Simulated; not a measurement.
# A series of single points on Li

System: Li (P2₁/m, 2 atoms in the cell).
Method: DFT PBE+D3(BJ), scalar-relativistic, plane waves, PAW, no spin polarisation.

The 5 runs differ only in the geometry, by a shift of atoms along one path in a fixed cell. The shift s is measured from run 3: Li1 moves along the Cartesian direction (0.00, 0.00, −1.00), and Li2 with it in fixed proportion. The structure derives from an entry of the Crystallography Open Database.

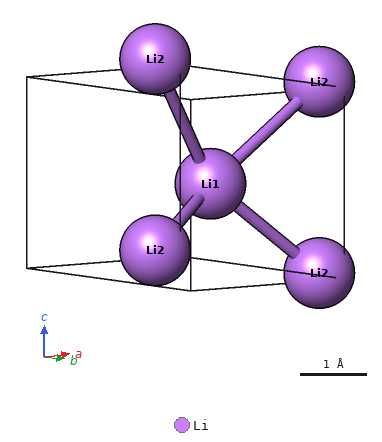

Figure 1. The structure of run 3 (ball-and-stick view of the cell of the calculation, set on other vectors, seen at an oblique angle; atoms are numbered from 1 in the order of the input).

### Input of run 3
```yaml
crystal:
  lattice:
    - [0.0, -2.0886081792, -2.0886081792]
    - [0.0, 2.0886081792, -2.0886081792]
    - [4.1772163584, 0.0, 0.0]
  atoms:
    - { symbol: Li, position: [0.6627878332, 0.4593030417, 0.5] }
    - { symbol: Li, position: [-0.1627878332, 0.0406969583, 0.0] }
basis:
  ecutwfc: 520.0
kpoints:
  mp_grid: { grid: [16, 16, 12] }
hamiltonian:
  xc: pbe
  dispersion: d3bj
scf:
  occupations: { method: gaussian, width: 0.15 }
output:
  forces: true
  stress: true
  eigenvalues: true
```

Command:
```bash
dft run input.yaml --threads 1 --pin off --max-ram 2048MiB --backend cpu --events-out ev --progress --plain --runs-dir out
```

Run 4 differs from it as follows:
```diff
-    - { symbol: Li, position: [0.6627878332, 0.4593030417, 0.5] }
-    - { symbol: Li, position: [-0.1627878332, 0.0406969583, 0.0] }
+    - { symbol: Li, position: [0.6831363124, 0.4796515208, 0.5] }
+    - { symbol: Li, position: [-0.1831363124, 0.0203484792, 0.0] }
```

### Results, with one run withheld

```tsv
run	shift s of Li1 (Å)	free energy per atom, from the lowest run given (meV)	pressure (GPa)	force along the path (eV/Å)
1	−0.1700	0.00	0.44	−0.029
2	−0.0850	1.89	0.49	−0.063
3	0.0000	5.74	0.55	−0.123
4	0.0850	?	?	?
5	0.1700	23.70	0.66	−0.309
```

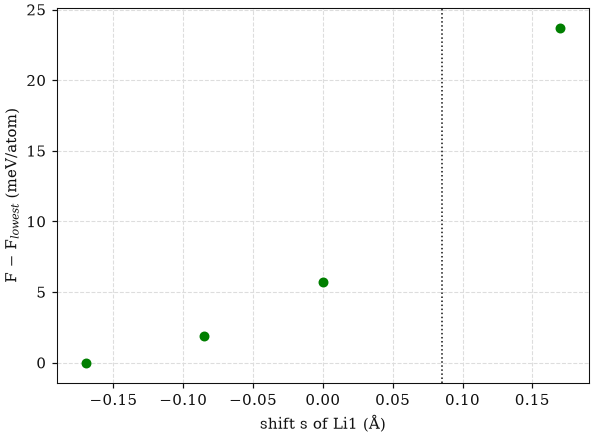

Figure 2. Free energy per atom of the runs given; the dotted line marks run 4.

Estimate the energy of run 4 from the others.

A quadratic polynomial in the coordinate, fitted to the 4 runs given, misses them by at most 0.32 meV per atom. With x = s + 0.0212, it reads F = 4.603 + 60.565 x + 204.53 x² (meV per atom). At run 4 it gives 13.34 meV per atom, and the run itself gives 12.71. The slope of the fit gives a force −dF/ds of −0.208 eV/Å along the path (summed over the atoms that move), and the printed forces give −0.209 eV/Å. The fit has its minimum at s = −0.1693 Å.

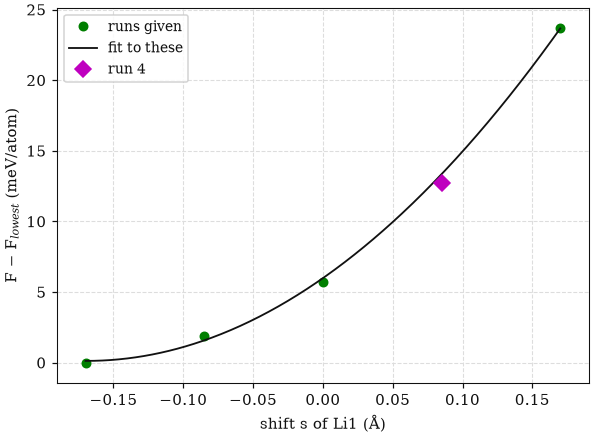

Figure 3. The fit and the withheld run.

### Output, shortened to warnings, some set-up lines, iterations and results (run 4)
```
Basis set: ecut = 520 eV, 999 PW (Γ), exchange–correlation on 48×48×64 points (8 copies of the dense FFT grid, shifted against one another)
Symmetry: 4 space group operations
k-points: 910 of 3072
Initial density: superposition of atomic densities (neutral atoms: chi_scale 0, normalization atom), corrected by the library's trained network
[...]
SCF iter   1: F=—  HF=-409.429378 eV  |F-HF|=—  |Δ(HF+E_count)|=         —  Δρ=6.35e-4  dr2=2.25e-4  ethr=1.77e-3  ⟨swp⟩=4.2  Hψ=44441  notcnv=0
SCF iter   2: F=—  HF=-409.429356 eV  |F-HF|=—  |Δ(HF+E_count)|=   2.17e-5  Δρ=4.34e-4  dr2=1.12e-4  ethr=3.75e-6  ⟨swp⟩=1.3  Hψ=13995  notcnv=0
SCF iter   3: F=—  HF=-409.429360 eV  |F-HF|=—  |Δ(HF+E_count)|=   4.35e-6  Δρ=6.14e-5  dr2=2.46e-6  ethr=1.87e-6  ⟨swp⟩=1.0  Hψ=6278  notcnv=0
SCF iter   4: F=—  HF=-409.429371 eV  |F-HF|=—  |Δ(HF+E_count)|=   1.08e-5  Δρ=6.52e-6  dr2=8.32e-9  ethr=4.10e-8  ⟨swp⟩=1.2  Hψ=6550  notcnv=0
SCF iter   5: F=-409.429371 eV  HF=-409.429371 eV  |F-HF|=2.30e-10  |Δ(HF+E_count)|=   4.48e-9  Δρ=1.10e-6  dr2=1.74e-10  ethr=1.39e-10  ⟨swp⟩=2.1  Hψ=8489  notcnv=0
SCF iter   6: F=-409.429371 eV  HF=-409.429371 eV  |F-HF|=3.41e-13  |Δ(HF+E_count)|=  2.65e-10  Δρ=3.94e-8  dr2=2.97e-13  ethr=2.90e-12  ⟨swp⟩=1.2  Hψ=19308  notcnv=0
SCF 1 converged in 6 iterations: F = -409.429371 eV  dr2 = 2.97e-13
SCF converged after 6 iterations
Free energy (F): -409.429371 eV
Harris-Foulkes:  -409.429371 eV  (|F-HF|=3.41e-13)
Internal energy: -409.420537 eV  (E = F + TS)
E sigma→0 (E₀):  -409.424954 eV
Entropy (-TS):   -0.008834 eV (-4.417 meV/atom)
Fermi energy:    1.404524 eV
--- Per-component energies (eV) ---
  E_band       = -180.900763
  E_kinetic    = 43.291460
  E_local      = -261.700508  (includes V_loc(G=0)·N_el)
  E_nonlocal   = -66.355241
  E_hartree    = 77.772796
  E_xc         = -20.491965
  E_vxc        = -26.393307  (∫ρ·V_xc dr)
  E_paw        = -42.064674  (= ΣΔE_a)
  E_vpaw       = -25.288536  (= ΣTr[D̂ρ^β])
  E_aug_tail   = -0.000223  (compensation charges beyond the density's cutoff)
  E_ewald      = -139.492439
  E_disp       = -0.379744  (pairwise vdW)
  E_smearing   = -0.008834  (= −TS)
  E_closure    = -0.000000  (closes the sum)
  Σ components = -409.429371   (vs F -409.429371, Δ=0.00e0)
--- Forces (eV/Å), atoms counted from 1 ---
  atom   1  Li     0.00000000     0.31416059     0.10453303
  atom   2  Li     0.00000000    -0.31416059    -0.10453303
  max |Σ_I F_I| component: 5.55e-17 eV/Å
--- Stress (GPa, compression-positive) ---
        5.860383       0.000000       0.000000
        0.000000      -1.879448      -5.458541
        0.000000      -5.458541      -2.172147
  P = ⅓ Tr σ = 0.6029 GPa (6.029 kbar)
```

Run times: 5 timed runs behind this (PBE+D3(BJ) single point; inputs of 2 atoms) took 11 to 17 s of wall time each (median 17 s), on one thread of Arm Neoverse V1. The hosts were shared, and the program was a development build.
